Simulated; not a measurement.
System: ZnS, space group F-43m (No. 216).

Structure:
```
CELL_PARAMETERS angstrom
0.00000 2.72180 2.72180
2.72180 0.00000 2.72180
2.72180 2.72180 0.00000
ATOMIC_POSITIONS crystal
Zn 0.25000 0.25000 0.25000
S 0.00000 0.00000 0.00000
```

Method: elastic stress-strain coefficients at zero temperature from small strains of the given cell, Voigt order xx yy zz yz xz xy, Cartesian axes of the cell vectors; plane waves with PAW datasets, Γ-centred k mesh. Level: PBE, no spin polarisation.

```json
{"setting": "wave cutoff", "value": "420 eV"}
{"setting": "k mesh", "value": "10×10×10"}
{"setting": "occupations", "value": "fixed"}
{"setting": "ions", "value": "relaxed"}
{"setting": "strain amplitude", "value": "0.002"}
```

Predict the Young's modulus as a function of direction in the xy, xz and yz planes.

Over all directions E runs from 56 to 113 GPa, a ratio of 2.0. E is 56 GPa along x, y and z alike, and 113 GPa along the body diagonal x + y + z. The Hill averages are K = 70 GPa and G = 33 GPa, Poisson's ratio 0.29; K/G = 2.09.

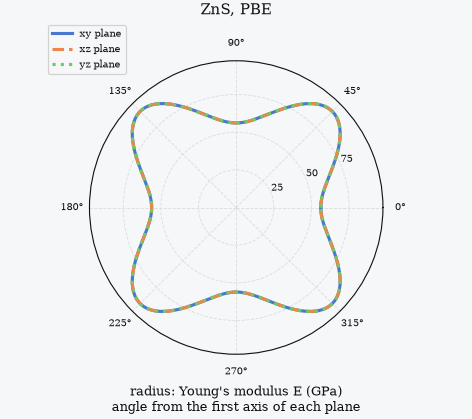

Cost: the PBE elastic-constant run behind this (2 atoms in its input) took 89 s (wall time) on one thread of AMD EPYC 7R43 (Zen 3), with a peak memory of 0.57 GiB. Command: `dft run input.yaml --threads 1 --pin off --max-ram 3072MiB --backend cpu --events-out ev --progress --plain --runs-dir out`. The host was shared, and the program was a development build.
